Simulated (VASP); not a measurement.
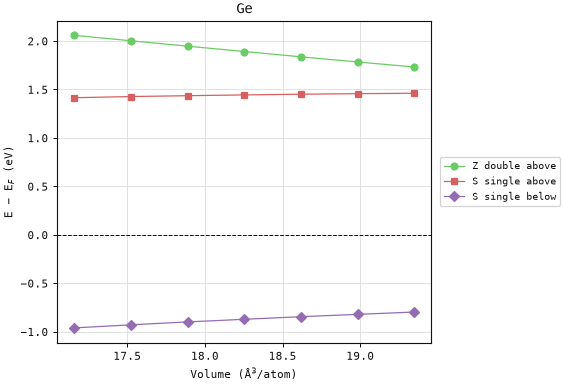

Levels at named k points against volume, from the Fermi level of each run. Each is named by its point, its degeneracy (spin aside) and its side of the Fermi level at the middle volume, where it is the nearest level on that side.

System: Ge, space group Cmcm (No. 63), close to P6_3/mmc, 2 atoms in the primitive cell. The cell is scaled at fixed shape and fractional positions; at the middle volume, a = 2.99 Å, b = 2.99 Å, c = 4.73 Å, α = 90.00°, β = 90.00°, γ = 120.33°. Level of theory: PBEsol, VASP PAW PBE potentials, release 64 (Ge_d), no spin polarisation, no spin-orbit coupling, 10×10×6 k mesh, 520 eV cutoff, Fermi-Dirac smearing of 0.05 eV; code VASP 6.6.1.

How does each level move against the Fermi level from 17.16 Å³/atom to 19.35 Å³/atom?

Z double above goes from +2.06 to +1.73 eV, S single above goes from +1.42 to +1.46 eV and S single below goes from −0.96 to −0.80 eV.

Does any of these levels cross the Fermi level?

No: each stays on its side over the whole range; the nearest approach is 0.80 eV.

```
       volume  Z double above (eV)  S single above (eV)  S single below (eV)
17.16 Å³/atom                 2.06                 1.42                −0.96
17.52 Å³/atom                 2.00                 1.43                −0.93
17.89 Å³/atom                 1.95                 1.44                −0.90
18.25 Å³/atom                 1.89                 1.44                −0.87
18.62 Å³/atom                 1.84                 1.45                −0.84
18.98 Å³/atom                 1.78                 1.46                −0.82
19.35 Å³/atom                 1.73                 1.46                −0.80
```

The PAW data sets were made with another functional. This isn't the form of Ge at room conditions, which is diamond. The Fermi level is that of this mesh and smearing. The pressure runs from 6 to −4 GPa along the series.

Wall-clock times with 2 atoms in the input: PBEsol equation of state (5 runs), 22 to 24 s each; PBEsol single point, 23 s. They ran on one MPI rank of Intel Xeon 6975P-C (Granite Rapids). Launch command: `mpirun -np 1 vasp_std > vasp.out`. Each time covers all that its run computed. The hosts were shared, so the times are rough.
